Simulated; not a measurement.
A series of calculations on Li₁₆PS₇ and related structures

## 1. Relaxation

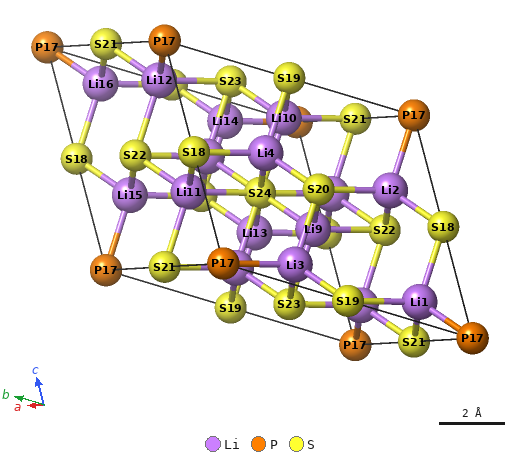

This is the input geometry for a relaxation of a defect cell of composition Li₁₆PS₇ (cell charge −1). The picture is a ball-and-stick view of the cell of the calculation, seen from a free direction.

Method: DFT, PBE, plane-wave PAW, default files, scalar-relativistic.

The input:
```yaml
crystal:
  lattice:
    - [0.0, 5.689, 5.689]
    - [5.689, 0.0, 5.689]
    - [5.689, 5.689, 0.0]
  atoms:
    - { symbol: Li, position: [0.125, 0.125, 0.125] }
    - { symbol: Li, position: [0.125, 0.125, 0.625] }
    - { symbol: Li, position: [0.125, 0.625, 0.125] }
    - { symbol: Li, position: [0.125, 0.625, 0.625] }
    - { symbol: Li, position: [0.625, 0.125, 0.125] }
    - { symbol: Li, position: [0.625, 0.125, 0.625] }
    - { symbol: Li, position: [0.625, 0.625, 0.125] }
    - { symbol: Li, position: [0.625, 0.625, 0.625] }
    - { symbol: Li, position: [0.375, 0.375, 0.375] }
    - { symbol: Li, position: [0.375, 0.375, 0.875] }
    - { symbol: Li, position: [0.375, 0.875, 0.375] }
    - { symbol: Li, position: [0.375, 0.875, 0.875] }
    - { symbol: Li, position: [0.875, 0.375, 0.375] }
    - { symbol: Li, position: [0.875, 0.375, 0.875] }
    - { symbol: Li, position: [0.875, 0.875, 0.375] }
    - { symbol: Li, position: [0.875, 0.875, 0.875] }
    - { symbol: P, position: [0.0, 0.0, 0.0] }
    - { symbol: S, position: [0.0, 0.0, 0.5] }
    - { symbol: S, position: [0.0, 0.5, 0.0] }
    - { symbol: S, position: [0.0, 0.5, 0.5] }
    - { symbol: S, position: [0.5, 0.0, 0.0] }
    - { symbol: S, position: [0.5, 0.0, 0.5] }
    - { symbol: S, position: [0.5, 0.5, 0.0] }
    - { symbol: S, position: [0.5, 0.5, 0.5] }
total_charge: -1
kpoints:
  mp_grid: { grid: [3, 3, 3] }
scf:
  occupations: { method: fermi_dirac, width: 0.01 }
hamiltonian:
  xc: pbe
  pseudopotentials: { kind: paw }
output:
  forces: true
  stress: true
  populations: true
  efg:
    quadrupole_moments_barn: { Li: -0.0401, S: -0.0694 }
    contact_densities: true
  write_density: true
  write_potential: true
  elf: true
  volumetric_format: npy
relax:
  f_tol: 0.03
  max_steps: 40
```

Command:
```bash
dft run input.yaml --threads 1 --pin off --max-ram 2560MiB --backend cpu --events-out ev --progress --plain --runs-dir out
```

Q: Predict the outcome.

A: Over 2 geometry steps the energy falls by 92.5 meV per cell of the calculation. The largest force component goes from 0.19 to 0.014 eV/Å. The largest moves, 0.061 Å, are those of 8 atoms (Li1, Li2, Li3, Li5 and others). Li16 goes along [1 1 1]. P and S stay in place. The cell doesn't change. Some distances before and after: Li12–P17 2.463 → 2.402 Å, Li10–S24 2.463 → 2.495 Å, Li12–S21 2.463 → 2.484 Å, Li10–S19 2.463 → 2.453 Å.

The end point in the same view:

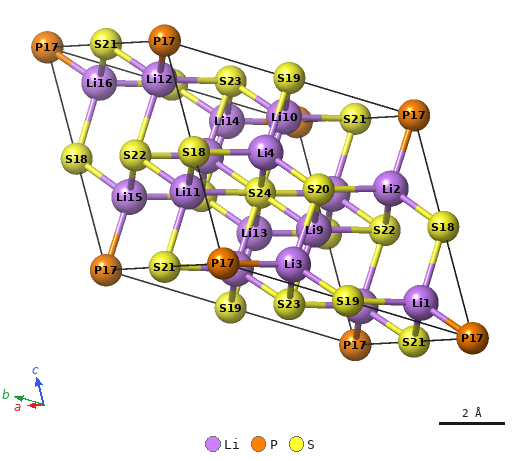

Limits of the set-up: the periodic images lie only 8.0 Å apart, so the values are limited by the cell's size; the cell is charged, on a uniform background, and energies carry no finite-size correction.

## 2. Relaxation

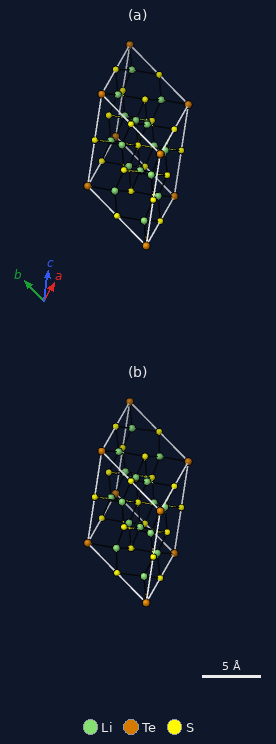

The structure of a defect cell of composition Li$_{16}$TeS$_{7}$ before (top) and after (bottom) a relaxation, at one scale.

A ball-and-stick model of the cell of the calculation, seen from a free direction.

All numbers below come from DFT, PBE, plane-wave PAW, default files, scalar-relativistic. Set-up: plane-wave cutoff 420 eV; k-point mesh 3 × 3 × 3; occupations fermi dirac; smearing width 0.01 eV; no spin polarisation; atoms relaxed in a fixed cell; force threshold 0.03 eV/Å; at most 40 steps.

### What changed between the two?

After 2 accepted moves (3 points after the start) the energy has fallen by 0.534 eV per cell of the calculation. The largest force component goes from 0.56 to 0.02 eV/Å. 1 step only repeated the SCF at the same geometry. The largest moves, 0.14 Å, are those of Li atoms. S and Te stay in place. The cell doesn't change. Some distances before and after: Li–Te 2.463 → 2.602 Å, Li–S 2.463 → 2.421 Å, Li–S 2.463 → 2.444 Å, Li–S 2.463 → 2.470 Å. Bond angles that change, for instance: Te–Li–S 109.5° → 106.4°, S–Li–S 109.5° → 112.4°.

Limits of the set-up: the periodic images lie only 8.0 Å apart, so the values are limited by the cell's size.

## 3. Defect

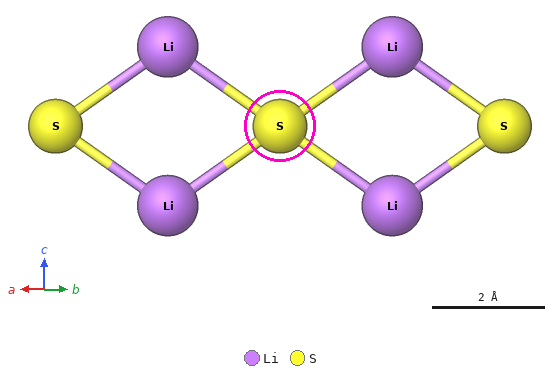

Perfect Li₂S. A ball-and-stick model of the atoms within 4.6 Å of one point, in a slice 3.4 Å thick across the line of sight, seen along [110].

Level of theory: DFT, PBE, plane-wave PAW, default files, scalar-relativistic. Set-up: plane-wave cutoff 420 eV; k-point mesh 3 × 3 × 3; occupations fermi dirac; smearing width 0.01 eV; no spin polarisation. The axes drawn are those of the host's conventional cell.

A sulfur atom is replaced by tellurium at the ringed place, in charge state 0. The supercell has 24 sites, and the atoms are relaxed at the host's cell.

### How do the neighbours respond?

In the host the S atom has 8 Li at 2.46 Å; the Te atom ends with 8 Li at 2.60 Å. Of the host's atoms, a lithium atom moves furthest from its site, by 0.14 Å. Relaxing the atoms from the host's sites lowers the energy by 0.53 eV.

The relaxed defect, seen from the same direction:

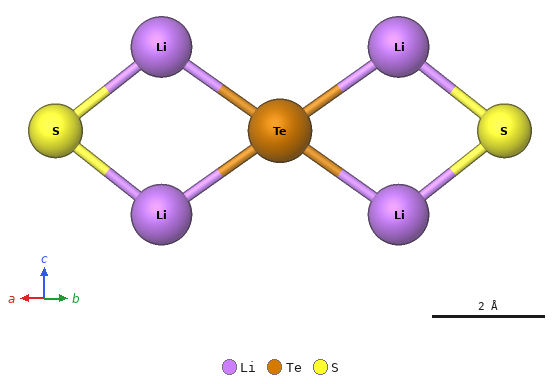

Limits of the set-up: the periodic images lie only 8.0 Å apart, so the values are limited by the cell's size.

Of two timed runs behind this (inputs of 24 atoms), the shorter needed 10 s of wall time and the longer 26 s, on one thread of AMD EPYC 9R45 (Zen 5) or Arm Neoverse V2. The machines were shared, so the times are rough. The program was a development build.
